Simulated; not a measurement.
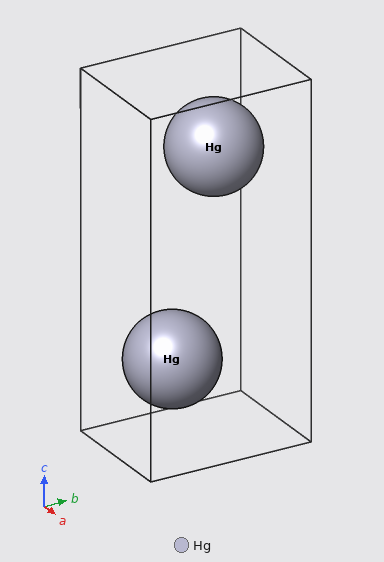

This spheres-only model is shown slightly off an axis. The frame is the unit cell; atoms at its boundary are shown with their periodic copies.

The box has a = 3.413 Å, b = 3.469 Å, c = 5.499 Å, α = 90.00°, β = 90.00°, γ = 119.34°.

Question: Count the atoms in the cell.

Answer: 2 (mercury), counting shared atoms by their share.

Question: Name the symmetric structure of which this is a distorted version.

Answer: Strictly the space group is P2_1/m (No. 11, within 0.01 Å). It is a distorted form of a primitive hexagonal structure, space group P6_3/mmc (No. 194) within 0.45 Å: hexagonal close-packed (Mg type).

Starting structure: a structure listed in the Materials Project. Earlier steps of the study may have refined or changed the cell and positions. An electronic-structure calculation with the program was run on it.

The PBE single point behind this (2 atoms in its input) took 1.5 s of wall time on one thread (processor not recorded). The program was a development build.
